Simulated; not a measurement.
Cell and atoms:

```
K Cl
1.0
     5.80722    0.00000    0.00000
     0.00000    5.80722    0.00000
     0.00000    0.00000    5.80722
K Cl
4 4
Cartesian
  0.0000 0.0000 0.0000
  0.0000 2.9036 2.9036
  2.9036 0.0000 2.9036
  2.9036 2.9036 0.0000
  2.9036 0.0000 0.0000
  2.9036 2.9036 2.9036
  0.0000 0.0000 2.9036
  0.0000 2.9036 0.0000
```

Question: Work out the structure from the coordinates.

Answer: The solid is KCl. The structure has Fm-3m (No. 225) symmetry and a face-centred cubic lattice. Type of structure: rock salt (NaCl type). Counting shared atoms by their share gives 4 K, 4 Cl, or 8 atoms. About every K there are six Cl in an octahedral arrangement at 2.90 Å. The coordination shell of Cl holds six K in an octahedral arrangement at 2.90 Å. The bonds build a three-dimensional framework.

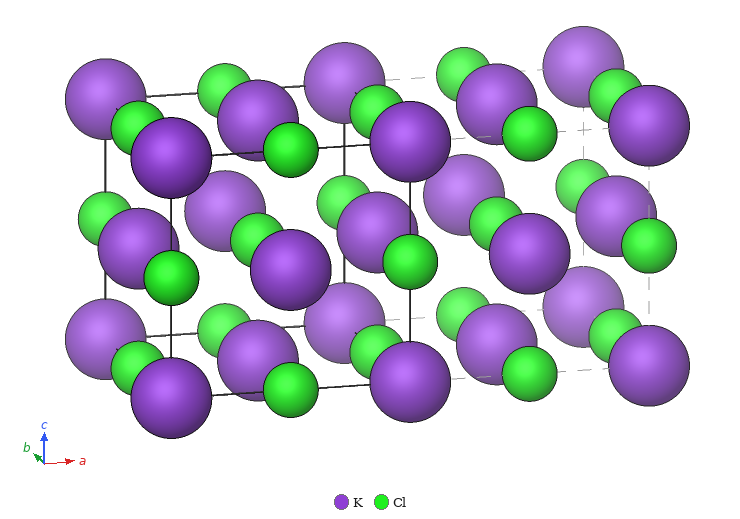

Drawn in the spheres-only manner and seen slightly off an axis. The solid frame is a single conventional unit cell within a 2×1×1 block. Colours: potassium purple, chlorine green.

Source of the structure: a measured structure from the Crystallography Open Database. The cell was then strained or its atoms displaced on purpose. It was run through an electronic-structure code as a DFT input.

At this level of theory the run's own cell isn't at rest (compressed, at 9 GPa), so its distances can differ from those at equilibrium, the more so the softer the solid.

The PBE single point behind this (2 atoms in its input) needed 1.1 s on one thread of Arm Neoverse V1, with a peak memory of 0.27 GiB. Command: `dft run input.yaml --threads 1 --pin off --max-ram 2560MiB --backend cpu --events-out ev --progress --plain --runs-dir out`. The host was shared with other jobs. The program was a development build.
